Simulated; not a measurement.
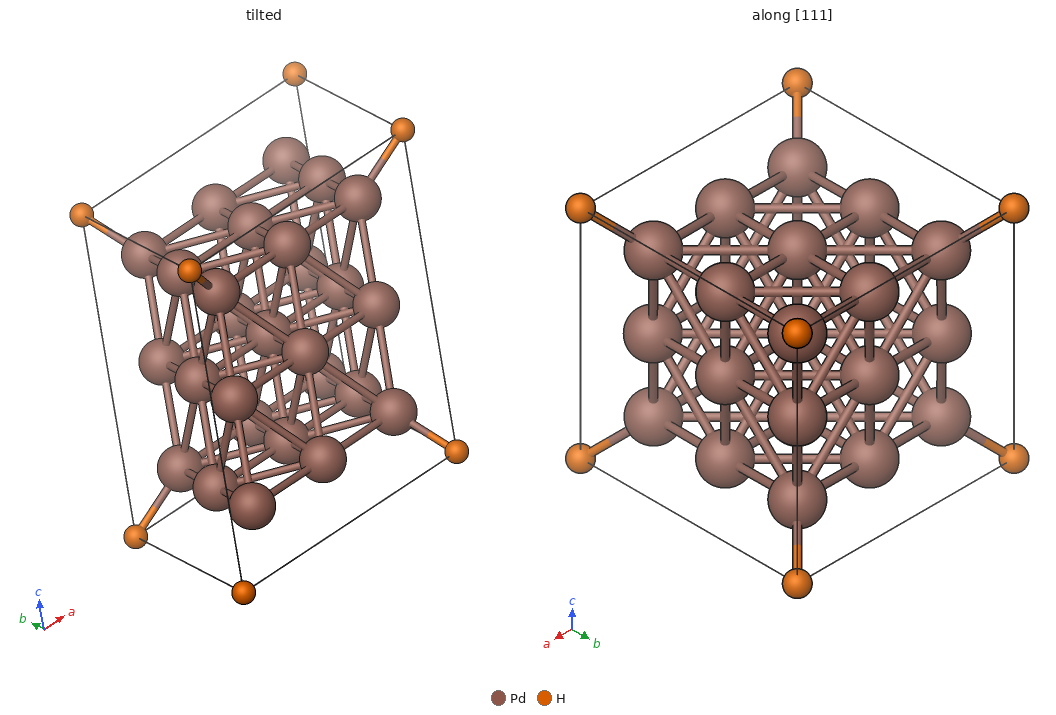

A ball-and-stick rendering, viewed slightly off an axis and along [111]. Lines trace the edges of the simulation cell. Cell: a = 8.363 Å, b = 8.363 Å, c = 8.363 Å, α = 60.00°, β = 60.00°, γ = 60.00°.

The solid is HPd27. It has 28 atoms to the cell (1 H, 27 Pd). Each H atom is coordinated by six Pd in an octahedral arrangement at about 2.0 Å. The bonds build a three-dimensional framework.

The initial geometry was a structure listed in the Materials Project, repeated into a supercell with a point defect put in. Later steps of the study changed the cell or its atoms. The atoms were relaxed in a fixed cell with DFT PBE, scalar-relativistic, plane waves, PAW.

The PBE relaxation behind this (28 atoms in its input) took 2.1 min on 4 threads of AMD EPYC 9B45 (Zen 5), with a peak memory of 3.1 GiB. The host was shared, so the time is rough. The program was a development build.
